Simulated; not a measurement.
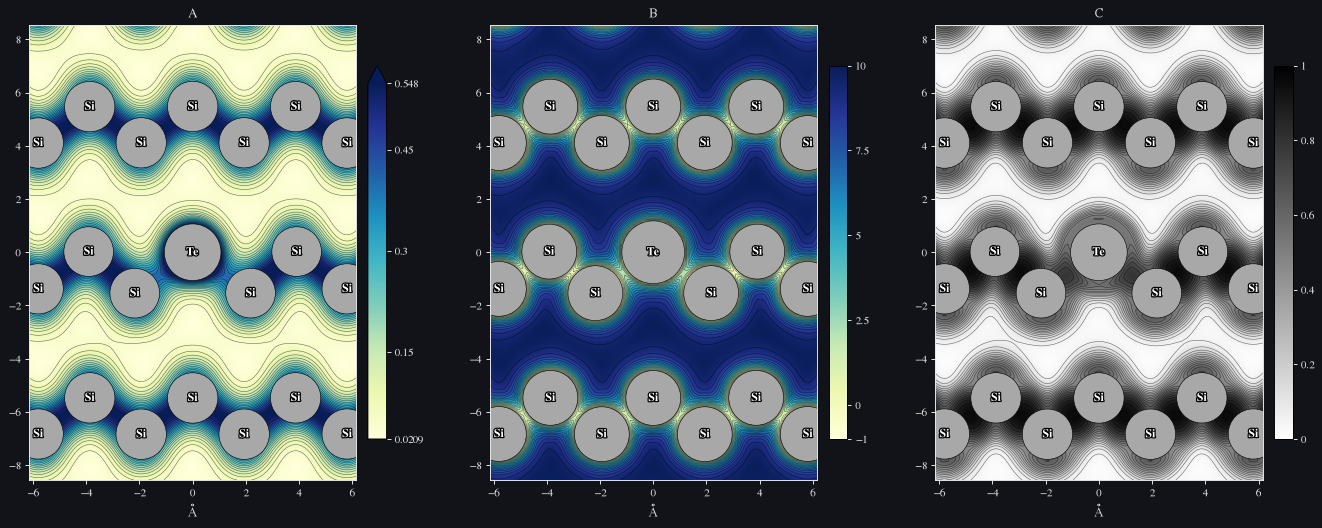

Si₅₃Te (cell with a defect): 3 fields on the (101̄) plane of the calculation cell, with unlabelled colour scales. Grey discs cover the atomic cores.

Computed with DFT PBE, scalar-relativistic, plane waves, PAW.

The panels show electron localisation function, electrostatic potential energy of an electron and valence pseudo-density in some order. Assign them.

Panel A: valence pseudo-density. Panel B: electrostatic potential energy of an electron (low next to the atoms, rising into the space between them). Panel C: electron localisation function. From the grid: Si–Si (2.33 Å): ρ is about 0.59 e/Å³ halfway; the ELF peaks at about 0.95 between the atoms, as expected for a shared electron pair. Si–Te (2.66 Å): ρ is about 0.44 e/Å³ halfway; the ELF peaks at about 0.80 between the atoms; localised, covalent bonding.

Time and hardware: the PBE relaxation behind this (54 atoms in its input) needed 74 s on 8 threads of Intel Xeon Platinum 8488C (Sapphire Rapids), with a peak memory of 7.6 GiB. The host was shared with other jobs. The program was a development build.
